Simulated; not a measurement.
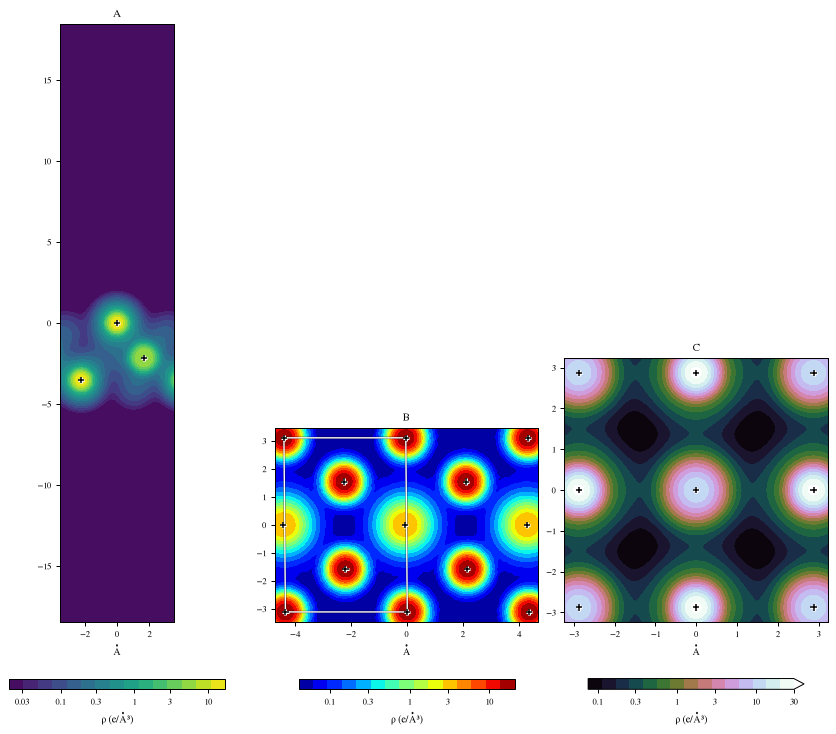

The valence electron density of 3 systems, each on a plane through atoms (crosses mark nuclei in the plane).

Level of theory: DFT PBEsol, plane waves, PAW.

System 1: Te2Mo, the (010) plane of the conventional cell. Space group P2₁/m; a cell that goes back to a database of computed crystals (as listed there, or changed since), not necessarily the ambient phase; computed without spin polarisation.

System 2: Na3N, the (101) plane of the conventional cell. Space group P1; a cell that goes back to a database of computed crystals (as listed there, or changed since), not necessarily the ambient phase.

```cif
data_structure
_symmetry_space_group_name_H-M 'P 1'
_symmetry_Int_Tables_number 1
_cell_length_a 4.3367
_cell_length_b 4.3513
_cell_length_c 4.4095
_cell_angle_alpha 118.335
_cell_angle_beta 90.591
_cell_angle_gamma 119.657
_cell_volume 60.29
loop_
_atom_site_label
_atom_site_type_symbol
_atom_site_fract_x
_atom_site_fract_y
_atom_site_fract_z
_atom_site_occupancy
Na1 Na 0.49319 0.00206 0.49956 1
Na2 Na 0.24720 0.49740 0.75595 1
Na3 Na 0.74826 0.50536 0.26048 1
N1 N 0.00185 0.99765 0.00549 1
```

System 3: InAs, the (001) plane of the conventional cell. Space group Fm-3m; a cell that goes back to a database of computed crystals (as listed there, or changed since), not necessarily the ambient phase.

```
In As
1.0
     4.06912    2.34931   -3.32242
     0.00000    4.69862    3.32242
     4.06912   -2.34931    3.32242
In As
4 4
Direct
  0.00000 0.50000 0.00000
  0.00000 0.00000 0.50000
  0.50000 0.00000 0.00000
  0.50000 0.50000 0.50000
  0.00000 0.00000 0.00000
  0.00000 0.50000 0.50000
  0.50000 0.50000 0.00000
  0.50000 0.00000 0.50000
```

> Which map belongs to which system?

Panel A is system 1, Te2Mo: the plane holds Te and Mo. Te–Mo (2.71 Å): the density is about 0.44 e/Å³ at the midpoint. Panel B is system 2, Na3N: the plane holds Na and N. Na–N (2.65 Å): the density is about 0.14 e/Å³ at the midpoint. Panel C is system 3, InAs: the plane holds In and As. In–As (2.88 Å): the density is about 0.26 e/Å³ at the midpoint.

Time and hardware: 3 timed runs behind this (inputs of 2 to 6 atoms) took 7.6 to 85 s of wall time each, on one thread of Arm Neoverse N1 or Arm Neoverse V2. The hosts were shared with other jobs. The program was a development build.
